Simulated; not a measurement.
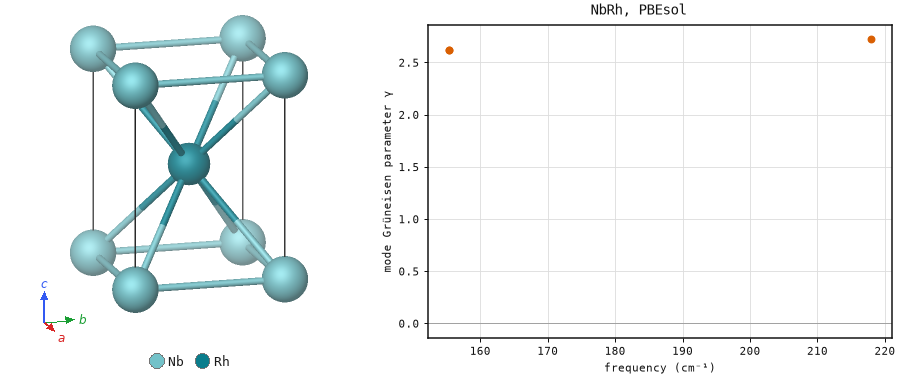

The figure shows the mode Grüneisen parameters against frequency for NbRh, space group P4/mmm (No. 123). The cell is drawn beside the plot.

Starting cell:
```xyz
2
Lattice="2.8297 0.0000 0.0000 0.0000 2.8297 0.0000 0.0000 0.0000 3.8335" Properties=species:S:1:pos:R:3 pbc="T T T"
Nb    0.0000    0.0000    0.0000
Rh    1.4149    1.4149    1.9167
```

Method: mode Grüneisen parameters, minus d ln(frequency) over d ln(volume), from cells at 0.98 and 1.02 times the rest volume with shape and atoms relaxed, modes matched by rank; plane waves with PAW datasets, Γ-centred k mesh. Level: PBEsol, no spin polarisation.

- wave cutoff: 420 eV
- k mesh: 14×14×12
- occupations: Fermi–Dirac
- smearing width: 0.15 eV
- phonon method: linear response
- q mesh: 1×1×1

**What range do the mode Grüneisen parameters cover, and does any mode soften under pressure?**

They run from 2.62 to 2.72; none is negative, so every mode shown stiffens under compression.

Keep in mind: metal sensitive to the k mesh.

Wall times: PBEsol fixed-volume relaxation (2 runs, 2 atoms), 35 to 38 s each; PBEsol cell relaxation (2 atoms), 45 s; PBEsol phonon run (3 runs), 1.9 min each. They ran on one thread of Arm Neoverse V1. Each time covers all that its run computed. The hosts were shared, so the times are rough. The program was a development build.
